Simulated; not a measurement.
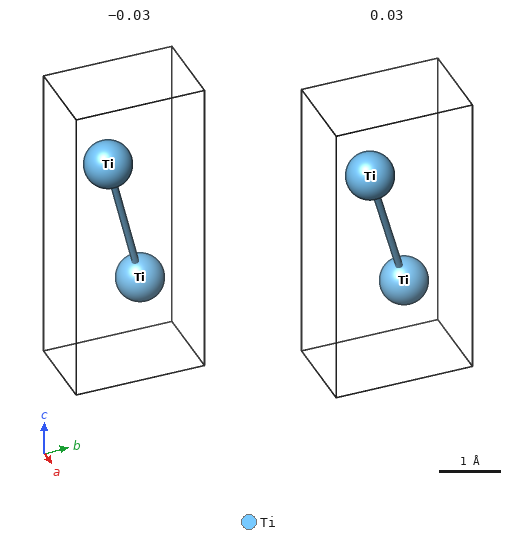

A crystal of Ti (set up in P6_3/mmc), under biaxial strain in the a–b plane (c relaxed, atoms fixed by symmetry), with energies (extrapolated to zero smearing) counted from the relaxed crystal, which is the row at zero. The picture shows the first and the last member. A ball-and-stick model of the cell of the calculation, seen slightly off an axis.

Computed with an electronic-structure code: DFT PBEsol, scalar-relativistic, plane waves, PAW. (plane-wave cutoff 420 eV; k-point mesh 24 × 24 × 12; occupations gaussian; smearing width 0.1 eV; no spin polarisation; force threshold 0.008 eV/Å)

```json
{"strain": "−0.03", "energy (meV/atom)": "20.22", "a (Å)": "2.813", "c (Å)": "4.714"}
{"strain": "−0.02", "energy (meV/atom)": "9.11", "a (Å)": "2.842", "c (Å)": "4.670"}
{"strain": "−0.01", "energy (meV/atom)": "?", "a (Å)": "?", "c (Å)": "?"}
{"strain": "0.0", "energy (meV/atom)": "0.00", "a (Å)": "2.900", "c (Å)": "4.591"}
{"strain": "0.01", "energy (meV/atom)": "2.06", "a (Å)": "2.929", "c (Å)": "4.553"}
{"strain": "0.02", "energy (meV/atom)": "8.21", "a (Å)": "2.958", "c (Å)": "4.516"}
{"strain": "0.03", "energy (meV/atom)": "18.16", "a (Å)": "2.987", "c (Å)": "4.480"}
```

Question: Fill in the missing row.

Answer: A parabola through three neighbouring rows (−0.03, −0.02, 0.0) gives, with Lagrange weights, (−0.3333)(20.22) + (1.0000)(9.11) + (0.3333)(0.00) = 2.37 meV/atom. The calculation gives 2.33 meV/atom (a = 2.871 Å, c = 4.628 Å). The estimate is 0.04 meV/atom too high. From the first member to the last: Ti–Ti 2.813 → 2.987 Å, Ti–Ti 2.862 → 2.827 Å.

The whole series:

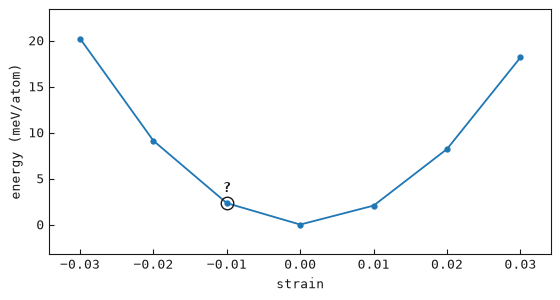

Wall-clock times with 2 atoms in the input, where recorded: PBEsol single point, 9.8 s; PBEsol cell relaxation (6 runs), 47 to 49 s each. They ran on one thread of Arm Neoverse V2. Launch command: `dft run input.yaml --threads 1 --pin off --max-ram 2560MiB --backend cpu --events-out ev --progress --plain --runs-dir out`. The times give a sense of scale, and aren't a controlled comparison. The hosts were shared, so the times are rough. The program was a development build.
